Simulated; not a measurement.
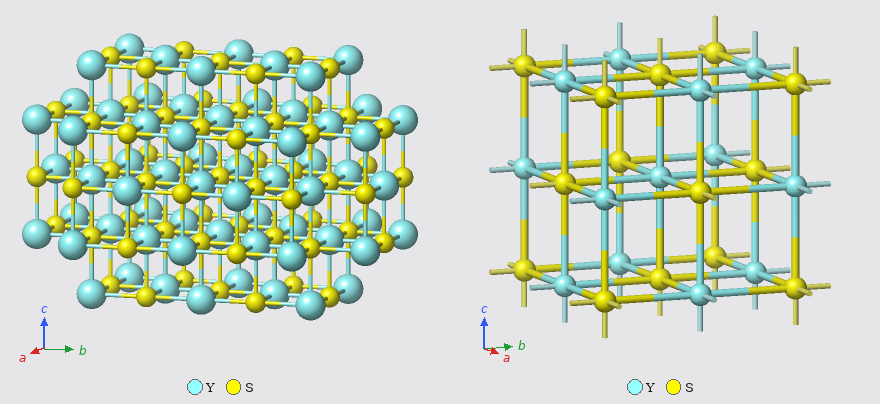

Left: the structure. Right: its underlying net. Nodes are coloured by element. Edges to nodes outside the piece are drawn as stubs.

YS (space group Fm-3m, No. 225). Coordinates: a calculation's input that goes back to an entry of the Crystallography Open Database (an earlier step may have relaxed or displaced it).

Bonds are taken as S–Y below 3.1 Å. Simplification: prune 0- and 1-connected atoms, fold 2-connected ones into links.

The result is a uninodal 6-connected, three-periodic net: Y and S are 6-connected nodes. It is the pcu net, known from NaCl, ReO3 and the B-X framework of perovskite. It is a single net, without interpenetration.

```tsv
node	links	point symbol	coordination sequence
Y and S	6	4¹²·6³	6 18 38 66 102 146 198 258 326 402
```

Run time: the calculation behind this (2 atoms in its input) took 4.5 s of wall time on one thread (processor not recorded). The program was a development build.
